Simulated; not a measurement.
System: NaSi32 (cell charge +1, with a compensating background) (cell with a defect).

Input file:

```
crystal:
  lattice:
    - [-5.4338342764, 5.4338342764, -5.4338342764]
    - [5.4338342764, -5.4338342764, -5.4338342764]
    - [-5.4338342764, -5.4338342764, 5.4338342764]
  atoms:
    - { symbol: Si, position: [0.5, 0.0, 0.25] }
    - { symbol: Si, position: [0.25, 1.0, 0.5] }
    - { symbol: Si, position: [1.0, 1.0, 0.75] }
    - { symbol: Si, position: [0.75, 0.75, 0.25] }
    - { symbol: Si, position: [0.75, 1.0, 1.0] }
    - { symbol: Si, position: [0.5, 0.75, 0.5] }
    - { symbol: Si, position: [0.25, 0.75, 0.75] }
    - { symbol: Si, position: [0.0, 0.5, 0.25] }
    - { symbol: Si, position: [1.0, 0.75, 1.0] }
    - { symbol: Si, position: [0.75, 0.5, 0.5] }
    - { symbol: Si, position: [0.5, 0.5, 0.75] }
    - { symbol: Si, position: [0.25, 0.25, 0.25] }
    - { symbol: Si, position: [0.25, 0.5, 0.0] }
    - { symbol: Si, position: [1.0, 0.25, 0.5] }
    - { symbol: Si, position: [0.75, 0.25, 0.75] }
    - { symbol: Si, position: [0.5, 0.25, 0.0] }
    - { symbol: Si, position: [0.75, 0.25, 0.5] }
    - { symbol: Si, position: [0.5, 0.25, 0.75] }
    - { symbol: Si, position: [0.25, 0.25, 0.0] }
    - { symbol: Si, position: [0.0, 0.0, 0.5] }
    - { symbol: Si, position: [0.0, 0.25, 0.25] }
    - { symbol: Si, position: [0.75, 0.0, 0.75] }
    - { symbol: Si, position: [0.5, 0.0, 0.0] }
    - { symbol: Si, position: [0.25, 0.75, 0.5] }
    - { symbol: Si, position: [0.25, 0.0, 0.25] }
    - { symbol: Si, position: [0.0, 0.75, 0.75] }
    - { symbol: Si, position: [0.75, 0.75, 0.0] }
    - { symbol: Si, position: [0.5, 0.5, 0.5] }
    - { symbol: Si, position: [0.5, 0.75, 0.25] }
    - { symbol: Si, position: [0.25, 0.5, 0.75] }
    - { symbol: Si, position: [0.0, 0.5, 0.0] }
    - { symbol: Si, position: [0.75, 0.5, 0.25] }
    - { symbol: Na, position: [-0.0126860392, 0.003188299, -0.0090145431] }
total_charge: 1
basis:
  ecutwfc: 420
  xc_grid: 2
kpoints:
  mp_grid: { grid: [2, 2, 2], shift: [0.5, 0.5, 0.5] }
hamiltonian:
  xc: pbesol
scf:
  occupations: { method: gaussian, width: 0.02 }
output:
  forces: true
  stress: false
  eigenvalues: true
  write_density: true
  write_potential: true
  elf: true
  volumetric_format: npy
relax:
  adjacent_minimum: "off"
  f_tol: 0.02
  max_steps: 60
```

Run with:

```sh
dft run input.yaml --threads 8 --pin off --max-ram 20480MiB --backend cpu --events-out ev --progress --plain --runs-dir out
```

The fields are those of the relaxed geometry.

All numbers below come from an electronic-structure code, DFT PBEsol, scalar-relativistic, plane waves, PAW.

What can the converged valence pseudo-density and electron localisation function tell about the bonding?

Si–Si (2.31 Å): ρ is about 0.59 e/Å³ halfway; the ELF peaks at about 0.95 between the atoms.
Na–Si (2.50 Å): ρ is about 0.19 e/Å³ halfway; the ELF peaks at about 0.55 in the valence shell of Si, 0.9 Å from its nucleus, and is about 0.25 at the midpoint: no shared electron pair shows on this line.
Si–Si (2.43 Å): ρ at the midpoint is about 0.51 e/Å³; the ELF peaks at about 0.95 between the atoms.
Na–Si (2.76 Å): ρ at the midpoint is about 0.18 e/Å³; the ELF peaks at about 0.70 in the valence shell of Si, 1.0 Å from its nucleus, and is about 0.40 at the midpoint.

Metal or insulator at this level of theory?

It is gapped, with a Kohn–Sham gap of 1.2 eV at the computed k-points, an upper bound to the gap of this method.

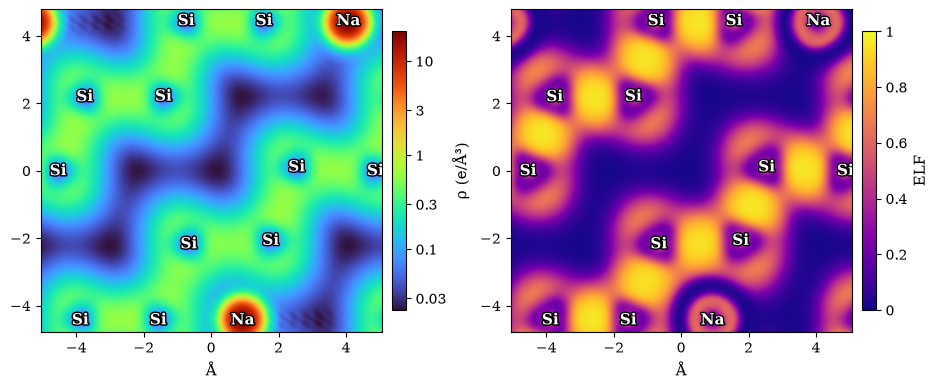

Computed valence pseudo-density and electron localisation function on the (011̄) plane of the calculation cell, in this order. 

In a PAW calculation such maps are meaningful between the atoms, not at the nuclei.

Timing: the PBEsol relaxation behind this (33 atoms in its input) needed 28 s (wall time) on 8 threads of Intel Xeon Platinum 8259CL (Skylake/Cascade Lake), with a peak memory of 1.6 GiB. The host was shared with other jobs. The program was a development build.
